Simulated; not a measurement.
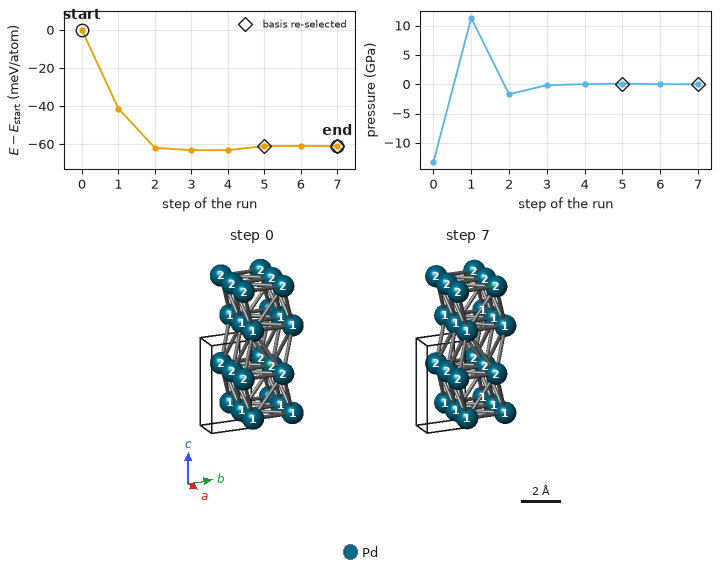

First and last geometry of a relaxation of solid Pd (set up in P6_3/mmc), with the history of the run. The picture is a ball-and-stick view of the cell of the calculation, repeated 3 × 2 × 2 with one cell outlined, seen slightly off an axis.

The run lets cell and atoms move.

Computed with an electronic-structure code, Kohn-Sham DFT of a periodic cell, HSEsol, built-in PAW.

The input:
```yaml
crystal:
  lattice:
    - [2.7836650458, 0.0, 0.0]
    - [-1.3918325229, 2.4107246453, 0.0]
    - [0.0, 0.0, 4.628893]
  atoms:
    - { symbol: Pd, position: [0.3333333333, 0.6666666667, 0.25] }
    - { symbol: Pd, position: [0.6666666667, 0.3333333333, 0.75] }
hamiltonian:
  xc:
    exchange: hjs_pbesol
    correlation: pbesol
    exx: { coeff: 0.25, omega: 0.207 }
  pseudopotentials: { kind: paw }
kpoints:
  mp_grid: { grid: [6, 6, 3] }
scf:
  occupations: { method: fermi_dirac, width: 0.05 }
output:
  forces: true
  stress: true
  eigenvalues: true
relax:
  f_tol: 0.01
  max_steps: 40
  cell: { stress_tol: 0.05 }
```

Command:
```bash
dft run input.yaml --threads 2 --pin off --max-ram 5632MiB --backend cpu --events-out ev --progress --plain --runs-dir out
```

### What do the curves and the structures tell?

It converged. Over 5 accepted moves (7 points after the start) the energy falls by 61.0 meV per atom. All forces vanish by symmetry, so only the cell relaxes. The pressure goes from −13.32 to 0.00 GPa. At 2 points the geometry stayed and the basis and grid were re-selected for the new cell (energy shift of 2.2 meV per atom at most each time). The atoms keep their places relative to the cell (all moves are under 0.005 Å). Cell: a = b 2.784 → 2.683 Å (−3.6 %), c 4.629 → 4.602 Å (−0.6 %). Volume −7.6 %. Near-neighbour distances that change, for instance: Pd1–Pd1 2.784 → 2.683 Å, Pd1–Pd2 2.818 → 2.774 Å. The space group stays P6_3/mmc (No. 194). Cost: 93 s on 2 threads of Intel(R) Xeon(R) Platinum 8259CL CPU @ 2.50GHz (Skylake/Cascade Lake), on a shared host, peak memory 0.72 GiB.

```csv
step,"E − E(0), meV/atom","pressure, GPa","volume, Å³/atom",note
0,0.00,-13.32,15.531,
1,-41.33,11.30,13.669,
2,-61.94,-1.71,14.454,
3,-63.16,-0.16,14.349,
4,-63.21,0.00,14.339,
5,-61.01,0.10,14.339,"same geometry, new basis"
6,-61.00,0.00,14.346,
7,-61.01,0.00,14.346,"same geometry, new basis"
```

Limits of the set-up: the k-point mesh may be coarse for a cell with partly filled bands.
